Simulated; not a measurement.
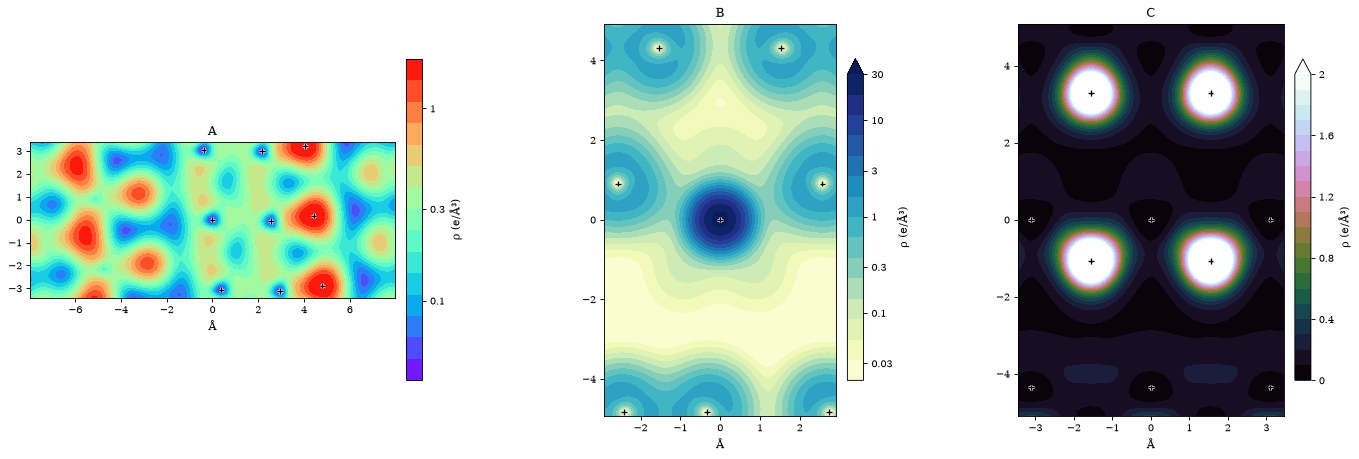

The valence charge density (pseudo) of 3 systems, each on a plane through atoms (crosses mark nuclei in the plane).

Computed with DFT r2SCAN, scalar-relativistic, plane waves, PAW.

System 1: HfS₃, the (010) plane of the conventional cell. Space group P2₁/m; a cell that goes back to a database of computed crystals (as listed there, or changed since), not necessarily the ambient phase.

```yaml
crystal:
  lattice:
    - [5.14253, 0.00000, 0.00337]
    - [0.00000, 3.60870, 0.00000]
    - [-1.20192, 0.00000, 9.14743]
  atoms:
    - { symbol: Hf, position: [0.28504, 0.75000, 0.65079] }
    - { symbol: Hf, position: [0.71496, 0.25000, 0.34921] }
    - { symbol: S, position: [0.87704, 0.75000, 0.17922] }
    - { symbol: S, position: [0.12296, 0.25000, 0.82078] }
    - { symbol: S, position: [0.23796, 0.25000, 0.44837] }
    - { symbol: S, position: [0.76204, 0.75000, 0.55163] }
    - { symbol: S, position: [0.52686, 0.25000, 0.82055] }
    - { symbol: S, position: [0.47314, 0.75000, 0.17945] }
```

System 2: SiC, the (11̄0) plane of the conventional cell. Space group Cm; not relaxed (largest force 1.7 eV/Å).

System 3: AlN, the (011) plane of the calculation cell. Space group P6₃mc.

**Match each panel to its system.**

Panel A is system 2, SiC: the plane holds Si and C. Si–C (1.89 Å): ρ at the midpoint is about 0.89 e/Å³. Panel B is system 1, HfS₃: the plane holds Hf and S. S–S (2.08 Å): ρ at the midpoint is about 0.94 e/Å³. Panel C is system 3, AlN: the plane holds Al and N. Al–N (1.89 Å): ρ is about 0.69 e/Å³ halfway.

Wall time of the runs: r2SCAN single point (2 runs, 8 to 12 atoms), 26 to 31 s each; r2SCAN cell relaxation (8 atoms), 2.8 min. They ran on 2 threads of Arm Neoverse V2 or virtual AMD Turin (Zen 5). Launch command: `dft run input.yaml --threads 2 --pin off --max-ram 5120MiB --backend cpu --events-out ev --progress --plain --runs-dir out`. The times give a sense of scale, and aren't a controlled comparison. The hosts were shared, so the times are rough. The program was a development build.
